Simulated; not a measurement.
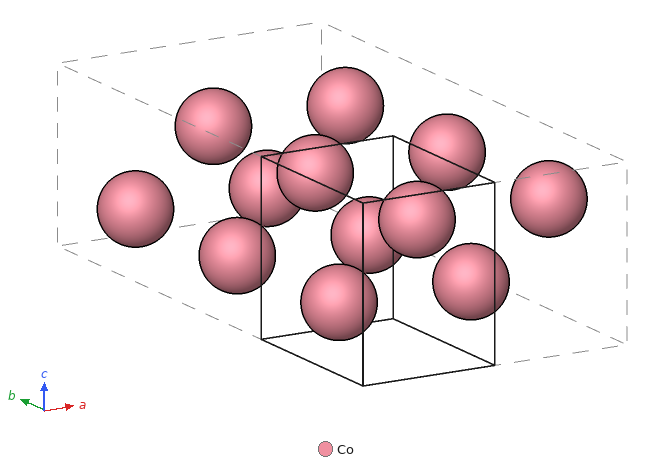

Shown here is a spheres-only view of the crystal, taken from a general direction. 2×3×1 cells are drawn; the solid outline is the conventional unit cell.

The element is cobalt. The lattice is primitive hexagonal and the space group P6_3/mmc (No. 194). The structure is of the kind named hexagonal close-packed (Mg type). The cell holds two atoms. Co is coordinated by twelve Co in an anticuboctahedral arrangement.

Starting structure: a structure listed in the Materials Project, with elements exchanged, so it need not be a known form of the compound. The cell was then strained or its atoms displaced on purpose. It was run through an electronic-structure code as a DFT input.

At this level of theory the cell isn't at rest (stretched, at -9 GPa), so its distances can differ from those at equilibrium, the more so the softer the solid.

Time and hardware: the PBE single point behind this (2 atoms in its input) took 22 s (wall time) on one thread (processor not recorded). The program was a development build.
